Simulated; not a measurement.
**Run report: MoSi₂, single-point calculation**

MoSi₂ (slab, 6 atoms in the cell), computed with DFT, PBEsol, plane waves, PAW, PAW set soft_1, Ueff = 1 eV on Mo d, no spin polarisation.

The structure derives from an entry of the Crystallography Open Database. Figures and captions count atoms from 1; the log counts them from 0 in places.

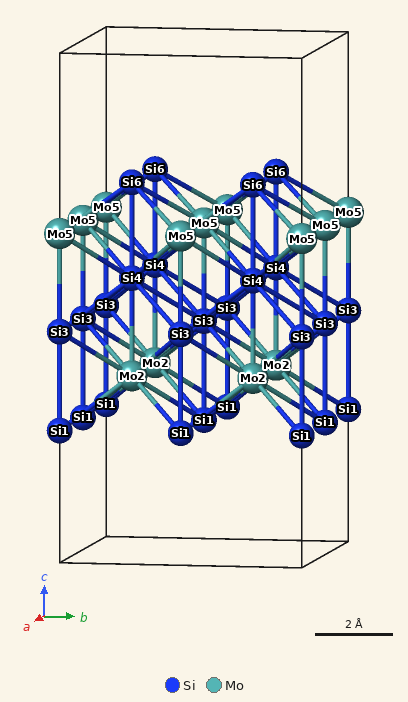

**Figure 1.** The structure as given in the input (ball-and-stick view of the 2 × 2 repeat of the cell, with the vacuum cut short, seen slightly off an axis; atoms are numbered from 1 in the order of the input). An atom can appear more than once, as a periodic image. Near neighbours in the periodic cell (some may lie outside the picture): Si has 4 Mo at 2.57 to 2.62 Å and 1 Si at 2.52 to 2.60 Å; Mo has 9 Si at 2.56 to 2.63 Å; Si has 5 Mo at 2.56 to 2.63 Å and 5 Si at 2.52 to 2.60 Å.

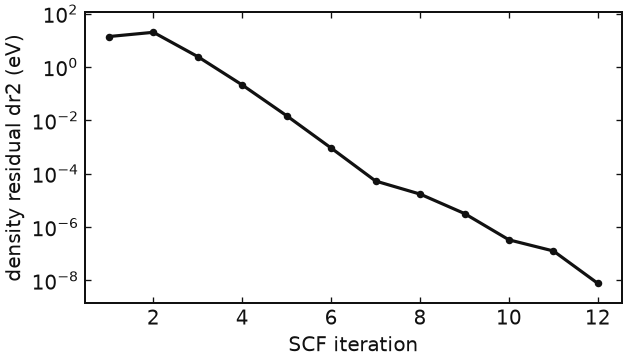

**Figure 2.** Convergence of the self-consistent field: density residual dr2 against the SCF iteration. The residual falls almost steadily, with no more than small rises.

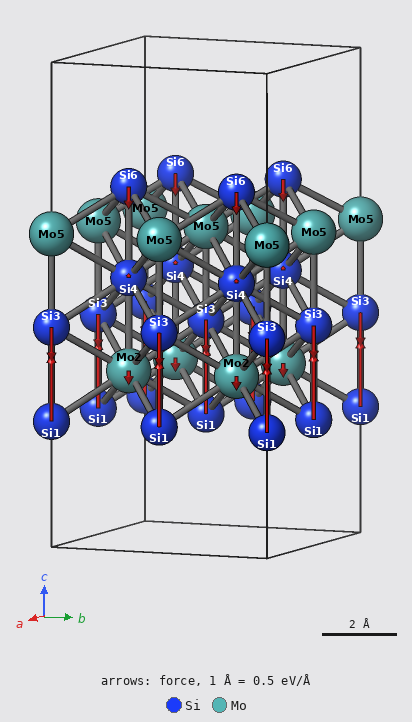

**Figure 3.** Forces on the atoms as red arrows (ball-and-stick view of the 2 × 2 repeat of the cell, with the vacuum cut short, seen slightly off an axis; atoms are numbered from 1 in the order of the input); the smallest are left out. The largest act on Si1 (0.93 eV/Å); Si3 (0.47 eV/Å); Si6 (0.32 eV/Å). The geometry is not a stationary point of this energy.

The input that produced these results follows, with the program's output.

### Input
```yaml
crystal:
  lattice:
    - [3.2169717406, 0.0, 0.0]
    - [0.0, 3.2169717406, 0.0]
    - [0.0, 0.0, 21.8787970309]
  atoms:
    - { symbol: Si, position: [0.0, 0.0, 0.1828254083] }
    - { symbol: Mo, position: [0.5, 0.5, 0.2421667771] }
    - { symbol: Si, position: [0.0, 0.0, 0.301508146] }
    - { symbol: Si, position: [0.5, 0.5, 0.359365994] }
    - { symbol: Mo, position: [0.0, 0.0, 0.4192862009] }
    - { symbol: Si, position: [0.5, 0.5, 0.4743769512] }
  symmetry: { detect: false }
kpoints:
  mp_grid: { grid: [8, 8, 1] }
hamiltonian:
  xc: pbesol
  pseudopotentials: { kind: paw, paw: { folder: soft_1 } }
  hubbard: { sites: [{ species: Mo, l: d, u_eff: 1.0 }], double_counting: fll }
scf:
  occupations: { method: gaussian, width: 0.1 }
output:
  forces: true
  eigenvalues: true
efield:
  axis: 3
  dipole_correction: true
  ramp_width: 0.04
```

Launch command:
```bash
dft run input.yaml --threads 1 --pin off --max-ram 3072MiB --backend cpu --events-out ev --progress --plain --runs-dir out
```

### What the program printed
```
Warning: [file] the record states the generating functional pbe (its physics header spells it `PBE`), which answers neither for hamiltonian.xc's functional nor for the pbesol family's — results may be inconsistent (PPs are generated against a specific XC)
Warning: [file] the record states the generating functional pbe (its physics header spells it `PBE`), which answers neither for hamiltonian.xc's functional nor for the pbesol family's — results may be inconsistent (PPs are generated against a specific XC)
Si: projections on atomic orbitals take those of the free atom [Ne] 3s2 3p2, of charge +0.00 (hamiltonian.pseudopotentials.projection_atoms); the dataset's partial waves leave at most 4.7e-8 of an orbital's norm unspanned inside its sphere
Mo: projections on atomic orbitals take those of the free atom [Ar 3d10] 4s2 4p6 4d5 5s1, of charge +0.00 (hamiltonian.pseudopotentials.projection_atoms); the dataset's partial waves leave at most 6.0e-6 of an orbital's norm unspanned inside its sphere
Engine: dft, aarch64-unknown-linux-gnu
Pseudopotentials: kind: paw
Pseudopotential: Si, paw, valence charge 4, recommended cutoff 420 eV (normal), [file]
Pseudopotential: Mo, paw, valence charge 14, recommended cutoff 420 eV (normal), [file]
Functional definition: PBEsol
  exchange = pbesol_x
  correlation = pbesol_c
Crystal: 6 atoms, lattice volume = 226.422 Å³
Basis set: ecut = 420 eV, 4441 PW (Γ), exchange–correlation on 48×48×300 points (8 copies of the dense FFT grid, shifted against one another)
Bands: 28, of which v1, the nominal top of the filled ones, is band 22 counted from 1 (21 counted from 0)
Symmetry: 1 space group operations
k-points: 34 of 64 (time reversal used)
Non-local potential: Si, projectors of the file, l = 0: 2, l = 1: 2, l = 2: 1
Non-local potential: Mo, projectors of the file, l = 0: 3, l = 1: 2, l = 2: 2, l = 3: 1
PAW form: soft (Blöchl's): semilocal exchange-correlation on the pseudo side does not see the compensation charge
PAW frozen core: Si, regenerated for the run's functional, and the local potential with it (the file was generated under x = pbe(κ = 0.804, μ = 0.2195149727645171), c = pbe(β = 0.06672455060314922))
PAW frozen core: Mo, regenerated for the run's functional, and the local potential with it (the file was generated under x = pbe(κ = 0.804, μ = 0.2195149727645171), c = pbe(β = 0.06672455060314922))
PAW one-centre angular grid: Si, 110 points (default); XC on 64 Gauss nodes
PAW one-centre angular grid: Mo, 590 points (default); XC on 64 Gauss nodes
Initial density: superposition of atomic densities (neutral atoms: chi_scale 0, normalization atom)
Initial wavefunctions: pseudopotential atomic-orbital guess
Functional: x = pbesol(κ = 0.804, μ = 0.12345679012345678), c = pbesol(β = 0.046)
SCF iter   1: F=—  HF=-12281.414611 eV  |F-HF|=—  |Δ(HF+E_count)|=         —  Δρ=4.68e-2  dr2=1.38e1  ethr=3.10e-3  p=-0.000 e·Å  D=-4.02e-7 V/Å  ΔV_dip=0.00 eV  dr2_dipole=8.43e-3  V_vac-E_F(+/−)=6.59/6.59 eV  ⟨swp⟩=11.0  Hψ=6354  notcnv=0
efield: sawtooth ramp at fractional position 0.8086 (placed from the atoms, in the widest stretch of the axis that holds none; the zero of the levels goes with the place), width 0.0400; the density the first Hamiltonian is built on has a dipole p = -0.000 e·Å; the dipole correction subtracts the counter field D = -4.02e-7 V/Å, which shifts the + side's vacuum level by +0.00 eV against the − side's; the planar-averaged density in the ramp window peaks in size at 2.0e-6 e/Å³
preconditioner: auto → LDOS  [metal: Δε(μ)=0.083 eV  Ē_g=6.769 eV  σ=0.100 eV  W_gap=0.43  n_scr=34 (ndim 8)  ℏωp=13.1 eV  f_vac=0.527  D(μ)=1.51/eV (n_scr^D=6)  β→1.0]
SCF iter   2: F=—  HF=-12282.081021 eV  |F-HF|=—  |Δ(HF+E_count)|=   6.66e-1  Δρ=6.06e-2  dr2=1.99e1  ethr=3.10e-3  p=0.051 e·Å  D=4.10e-2 V/Å  ΔV_dip=-0.90 eV  dr2_dipole=2.94e-1  V_vac-E_F(+/−)=4.70/5.59 eV  ⟨swp⟩=4.2  Hψ=2710  notcnv=0  defer=38
SCF iter   3: F=—  HF=-12278.961884 eV  |F-HF|=—  |Δ(HF+E_count)|=    3.12e0  Δρ=9.16e-3  dr2=2.43e0  ethr=3.10e-3  p=-0.041 e·Å  D=-3.27e-2 V/Å  ΔV_dip=0.71 eV  dr2_dipole=1.13e0  V_vac-E_F(+/−)=4.80/4.08 eV  ⟨swp⟩=3.6  Hψ=2438  notcnv=0  defer=44
SCF iter   4: F=—  HF=-12278.881310 eV  |F-HF|=—  |Δ(HF+E_count)|=   8.06e-2  Δρ=5.29e-3  dr2=2.11e-1  ethr=3.10e-3  p=0.008 e·Å  D=6.65e-3 V/Å  ΔV_dip=-0.15 eV  dr2_dipole=6.05e-2  V_vac-E_F(+/−)=4.66/4.80 eV  ⟨swp⟩=2.2  Hψ=1319  notcnv=0  defer=40
SCF iter   5: F=—  HF=-12278.862159 eV  |F-HF|=—  |Δ(HF+E_count)|=   1.92e-2  Δρ=2.30e-3  dr2=1.48e-2  ethr=4.79e-4  p=0.003 e·Å  D=2.14e-3 V/Å  ΔV_dip=-0.05 eV  dr2_dipole=4.91e-4  V_vac-E_F(+/−)=4.57/4.62 eV  ⟨swp⟩=2.0  Hψ=1408  notcnv=0  defer=36
SCF iter   6: F=—  HF=-12278.861851 eV  |F-HF|=—  |Δ(HF+E_count)|=   3.08e-4  Δρ=6.02e-4  dr2=9.12e-4  ethr=3.37e-5  p=0.004 e·Å  D=3.50e-3 V/Å  ΔV_dip=-0.08 eV  dr2_dipole=7.85e-5  V_vac-E_F(+/−)=4.51/4.59 eV  ⟨swp⟩=2.1  Hψ=1502  notcnv=0  defer=36
SCF iter   7: F=—  HF=-12278.861868 eV  |F-HF|=—  |Δ(HF+E_count)|=   1.71e-5  Δρ=1.78e-4  dr2=5.30e-5  ethr=2.07e-6  p=0.005 e·Å  D=3.70e-3 V/Å  ΔV_dip=-0.08 eV  dr2_dipole=2.81e-6  V_vac-E_F(+/−)=4.51/4.59 eV  ⟨swp⟩=2.9  Hψ=1856  notcnv=0  defer=36
SCF iter   8: F=—  HF=-12278.861969 eV  |F-HF|=—  |Δ(HF+E_count)|=   1.01e-4  Δρ=6.60e-5  dr2=1.72e-5  ethr=1.20e-7  p=0.005 e·Å  D=3.85e-3 V/Å  ΔV_dip=-0.08 eV  dr2_dipole=1.48e-6  V_vac-E_F(+/−)=4.51/4.59 eV  ⟨swp⟩=2.2  Hψ=1565  notcnv=0  defer=36
SCF iter   9: F=—  HF=-12278.861975 eV  |F-HF|=—  |Δ(HF+E_count)|=   6.50e-6  Δρ=2.28e-5  dr2=3.21e-6  ethr=3.91e-8  p=0.005 e·Å  D=3.96e-3 V/Å  ΔV_dip=-0.09 eV  dr2_dipole=1.48e-6  V_vac-E_F(+/−)=4.50/4.59 eV  ⟨swp⟩=2.6  Hψ=1304  notcnv=0  defer=36
SCF iter  10: F=—  HF=-12278.861976 eV  |F-HF|=—  |Δ(HF+E_count)|=   8.30e-7  Δρ=1.05e-5  dr2=3.32e-7  ethr=7.30e-9  p=0.005 e·Å  D=4.06e-3 V/Å  ΔV_dip=-0.09 eV  dr2_dipole=2.92e-8  V_vac-E_F(+/−)=4.50/4.59 eV  ⟨swp⟩=1.9  Hψ=1236  notcnv=0  defer=36
SCF iter  11: F=—  HF=-12278.861976 eV  |F-HF|=—  |Δ(HF+E_count)|=   1.44e-7  Δρ=3.84e-6  dr2=1.27e-7  ethr=2.27e-10  p=0.005 e·Å  D=4.11e-3 V/Å  ΔV_dip=-0.09 eV  dr2_dipole=3.11e-8  V_vac-E_F(+/−)=4.50/4.59 eV  ⟨swp⟩=15.4  Hψ=5669  notcnv=0
SCF iter  12: F=-12278.861976 eV  HF=-12278.861976 eV  |F-HF|=1.88e-8  |Δ(HF+E_count)|=   5.03e-8  Δρ=1.86e-6  dr2=7.73e-9  ethr=2.27e-10  p=0.005 e·Å  D=4.12e-3 V/Å  ΔV_dip=-0.09 eV  dr2_dipole=9.59e-11  V_vac-E_F(+/−)=4.50/4.59 eV  ⟨swp⟩=4.2  Hψ=2919  notcnv=0
SCF 1 converged in 12 iterations: F = -12278.861976 eV  dr2 = 7.73e-9
  greatest PAW one-centre occupation: 0.999 electrons in one spin orbital (limit 2), on the Mo atom at site 4 (counted from 0), in its partial waves of l = 0
SCF converged after 12 iterations
Free energy (F): -12278.861976 eV
Harris-Foulkes:  -12278.861976 eV  (|F-HF|=1.88e-8)
Internal energy: -12278.843535 eV  (E = F + TS)
E sigma→0 (E₀):  -12278.852756 eV
Entropy (-TS):   -0.018441 eV (-3.073 meV/atom)
Fermi energy:    2.675803 eV
Dipole field:    D = 0.004130 V/Å  (p = 0.005168 e·Å, saw-weighted, corrected)
Work function:   Φ+ = 4.5000 eV   Φ− = 4.5903 eV
Levels:          The Fermi level and band energies are counted from a zero that moves with the ramp; work functions are not
--- Per-component energies (eV) ---
  E_band       = -654.581336
  E_kinetic    = 1014.454335
  E_local      = -29389.218368  (includes V_loc(G=0)·N_el)
  E_nonlocal   = 392.116244
  E_hartree    = 14145.356845
  E_xc         = -577.177345
  E_vxc        = -633.628742  (∫ρ·V_xc dr)
  E_hubbard    = 2.393312  (on-site DFT+U / exact-exchange correction)
  E_vhub       = -0.909910  (the Hubbard potential's part of the band-sum identity)
  E_paw        = -8299.403715  (= ΣΔE_a)
  E_vpaw       = -328.106262  (= ΣTr[D̂ρ^β])
  E_aug_tail   = 0.000260  (compensation charges beyond the density's cutoff)
  E_efield     = 0.000011  (sawtooth field / dipole correction)
  E_vefield    = -0.006683  (∫n·V_field dr)
  E_ewald      = 10432.090044
  E_core_change = 0.544843  (= ΣΔE_core)
  E_smearing   = -0.018441  (= −TS)
  E_closure    = -0.000000  (closes the sum)
  Σ components = -12278.861976   (vs F -12278.861976, Δ=0.00e0)
--- Forces (eV/Å), atoms counted from 1 ---
  atom   1  Si     0.00000001    -0.00000000     0.93080717
  atom   2  Mo    -0.00000000    -0.00000000    -0.20481633
  atom   3  Si    -0.00000000    -0.00000002    -0.47343549
  atom   4  Si    -0.00000000    -0.00000000     0.06729441
  atom   5  Mo     0.00000000    -0.00000001     0.00309510
  atom   6  Si    -0.00000000     0.00000000    -0.32295734
  max |Σ_I F_I| component: 1.25e-5 eV/Å
--- Band table (eV; the first three rows and the last of 34) ---
  k-point 0: bands = ["-57.6385", "-57.5838", "-31.7876", "-31.7629", "-31.7629", "-31.7566", "-31.6800", "-31.6800", "-9.9521", "-7.7566", "-6.3252", "-3.3325", "-2.1102", "-0.4080", "-0.0784", "0.6626", "0.6626", "1.0636", "2.0626", "2.0626", "3.1652", "3.3766", "3.5251", "3.8868", "3.8868", "4.2996", "5.7025", "5.7025"]
  k-point 1: bands = ["-57.6360", "-57.5813", "-31.8002", "-31.7830", "-31.7593", "-31.7524", "-31.7164", "-31.6765", "-9.7247", "-7.5118", "-6.1650", "-3.3244", "-1.9313", "-0.8061", "-0.1242", "0.3320", "0.7721", "0.9379", "1.7400", "2.0771", "2.3615", "2.5813", "3.4544", "4.0156", "4.3147", "4.8460", "5.0376", "6.6484"]
  k-point 2: bands = ["-57.6298", "-57.5752", "-31.8890", "-31.8036", "-31.7716", "-31.7506", "-31.7425", "-31.6680", "-9.0636", "-6.8292", "-5.7192", "-3.6754", "-1.8871", "-1.4504", "-0.5803", "0.0097", "0.8484", "0.8630", "1.2262", "1.3359", "1.7265", "2.4322", "3.4543", "3.6947", "4.3756", "4.5942", "5.9012", "6.1642"]
  k-point 33: bands = ["-57.6041", "-57.5499", "-31.9730", "-31.9730", "-31.8866", "-31.8866", "-31.7289", "-31.7019", "-6.2845", "-5.9490", "-3.4516", "-3.4516", "-2.2911", "-2.2506", "-0.9419", "-0.9419", "-0.4903", "-0.4903", "0.9500", "1.0125", "1.2065", "1.2065", "3.8967", "3.9004", "5.2283", "5.3392", "6.7271", "6.7271"]
Occupation matrices written to [file]
```

### Key numbers

- outcome: converged
- electrons treated: 44
- free energy: −12278.8620 eV
- Fermi energy: 2.676 eV
- gap on the k-point mesh: none (metallic)
- largest force (length of the vector): 0.931 eV/Å
- hardware: 1 thread of Arm Neoverse V1, 24 GiB of memory available, shared host
- wall time: 30 s
- peak memory: 0.55 GiB

### Remarks

Settings noted for this run: hamiltonian.hubbard set to {"sites": [{"species": "Mo", "l": "d", "u_eff": 1.0}], "double_counting": "fll"}; hamiltonian.xc set to pbesol (from pbe); crystal.symmetry set to {"detect": false}; basis.ecutwfc removed. The program warns: the PAW datasets were made with another functional.
